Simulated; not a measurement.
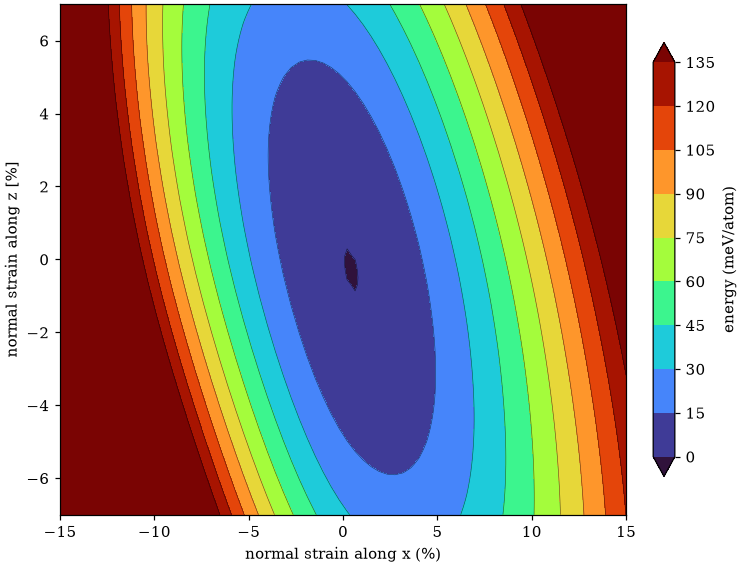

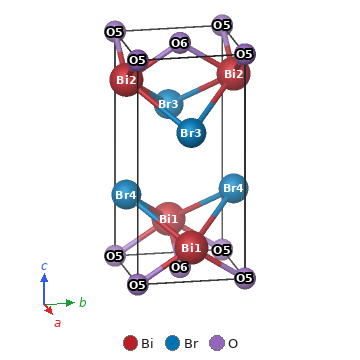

Energy landscape of BiBrO (P4/nmm, No. 129; 6 atoms in the cell). The energy is mapped over two homogeneous strains (x along [1 0 0], y along [0 1 0], z along [0 0 1] of the conventional cell). Coordinates scanned: (1) normal strain along x; (2) normal strain along z. Nothing is relaxed (fractional coordinates fixed). The scan uses a 5 × 5 grid. Energies are in meV/atom, from the lowest grid point. These are results of an electronic-structure code, DFT PBEsol, scalar-relativistic, plane waves, PAW, not measurements. Settings: cutoff 520 eV, k-mesh 8×8×4 in the order of the run's cell vectors, gaussian smearing 0.05 eV, no spin polarisation.

In the figure: filled contours, one colour for all values above the top of the scale. Between grid points the surface is interpolated. The second picture is the structure at the lowest point

> What does the map say about the system?

The lowest grid point is at normal strain along x = 0.0 %, normal strain along z = 0.0 %. It is the only kind of minimum in the scanned range. The highest grid point, normal strain along x = −15.0 %, normal strain along z = −7.0 %, lies 514 meV/atom above the lowest. Round the minimum the valley is somewhat tilted: raising normal strain along x shifts the best value of normal strain along z downwards (coupling k₁₂/√(k₁₁k₂₂) about 0.5). The gap on the k-mesh is 2.1 eV at the lowest point and runs from 1.4 to 2.6 eV over the map.

The values on the grid:

| normal strain along z ↓, normal strain along x → | −15.0 | −7.5 | 0.0 | 7.5 | 15.0 |
| --- | --- | --- | --- | --- | --- |
| 7.0 | 229 | 49 | 29 | 104 | 232 |
| 3.5 | 263 | 49 | 7 | 70 | 190 |
| 0.0 | 321 | 66 | 0 | 46 | 157 |
| −3.5 | 403 | 103 | 8 | 36 | 133 |
| −7.0 | 514 | 162 | 32 | 38 | 120 |

Each point was launched as `dft run input.yaml --threads 2 --pin off --max-ram 4096MiB --backend cpu --events-out ev --progress --plain --runs-dir out`. Time for the 25 points that were run: 8.8 min on 2 threads of Arm Neoverse N1, with other jobs on the host.
